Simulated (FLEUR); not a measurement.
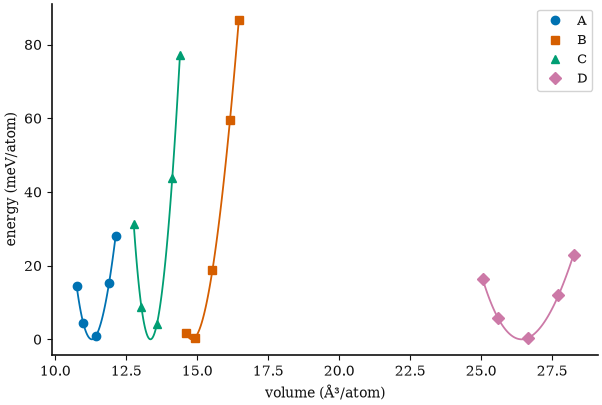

Plotted: energy against volume, with one curve for each element, for Cu, Pd, Ru and Sb (all in space group P6_3/mmc (No. 194)). The labels are replaced by letters.

Computed with FLEUR MaX-R8.1 (later development tree): all-electron LAPW DFT, no spin polarisation; energies at scaled volumes of the given cell, shape and fractions fixed, counted from the fit's minimum, third-order Birch-Murnaghan fit. Level: SCAN.

| setting | value |
| --- | --- |
| occupations | Fermi–Dirac |
| smearing width | 0.05 eV |
| potentials | all electron |

Question: Which letter stands for which compound?

Answer: A: Cu; B: Pd; C: Ru; D: Sb.

Limits of the calculation: the atomic fractions, and in a volume scan the shape, are frozen while scaling, which makes layered, chain and framework solids too stiff.
